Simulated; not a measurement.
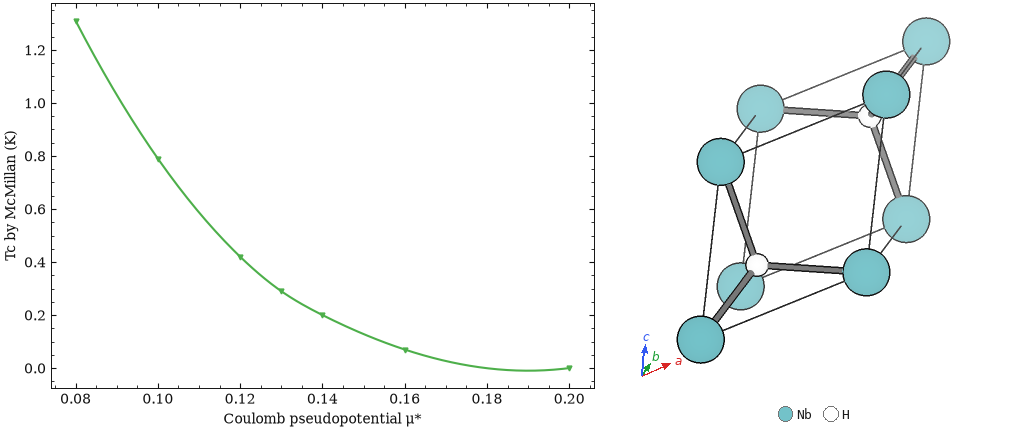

The figure shows the Tc by McMillan against Coulomb pseudopotential μ* for NbH₂, space group Fm-3m (No. 225). The cell is drawn beside the plot.

The given structure:
```
CELL_PARAMETERS angstrom
0.00000 2.25896 2.25896
2.25896 0.00000 2.25896
2.25896 2.25896 0.00000
ATOMIC_POSITIONS crystal
Nb 0.00000 0.00000 0.00000
H 0.25000 0.25000 0.25000
H 0.75000 0.75000 0.75000
```

Calculation: plane-wave density functional theory, PAW datasets, Methfessel-Paxton smearing 0.2 eV: electron-phonon coupling from a displaced supercell and closed forms of the transition temperature against the Coulomb pseudopotential; spin fluctuations left out. Level: PBEsol, no spin polarisation.

- PAW set: soft_2
- wave cutoff: 420 eV
- k mesh: 14×14×14
- supercell: (2, 2, 2)
- fine mesh: 28×28×28

From this curve and the settings, what does the calculation give for the Tc by Allen–Dynes at the same points?

The Tc by Allen–Dynes falls from 1.33 K at Coulomb pseudopotential μ* 0.08 to 0.00 K at 0.20.

```tsv
Coulomb pseudopotential μ*	Tc by Allen–Dynes (K)
0.08	1.33
0.10	0.80
0.12	0.43
0.13	0.30
0.14	0.20
0.16	0.07
0.20	0.00
```

Limits of the calculation: not converged in the fine mesh; small supercell, couplings not converged in it.

Cost: the PBEsol phonon run behind this took 68 s of wall time on 8 threads of Arm Neoverse V2, with a peak memory of 2.7 GiB. Command: `dft run input.yaml --threads 8 --pin off --max-ram 15360MiB --backend cpu --events-out ev --progress --plain --runs-dir out`. The host was shared with other jobs. The program was a development build.
